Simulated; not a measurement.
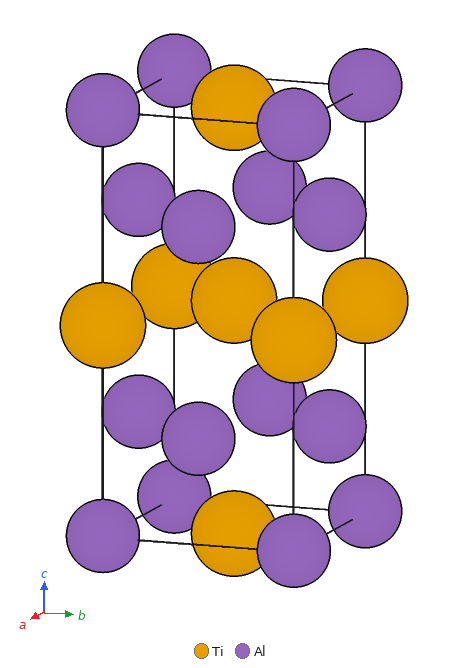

Figure: spheres-only view slightly off an axis. The conventional unit cell is drawn as a box. Cell: a = 3.898 Å, b = 3.898 Å, c = 8.325 Å, α = 90.00°, β = 90.00°, γ = 90.00°.

Explain the picture.

Its composition is Ti3Al5. The symmetry is that of P4mm (No. 99), on a primitive tetragonal lattice. In the cell are 3 Ti, 5 Al, which makes 1 formula unit.

Its origin is a structure listed in the Materials Project. The cell was then strained or its atoms displaced on purpose. A calculation with the program used it as input.

At this level of theory the run's own cell isn't at rest (force components up to 1.3 eV/Å), so its distances can differ from those at equilibrium, the more so the softer the solid.

Run time: the r2SCAN single point behind this (8 atoms in its input) took 16 s on 2 threads of Intel Xeon 6975P-C (Granite Rapids), with a peak memory of 0.78 GiB. The host was shared with other jobs. The program was a development build.
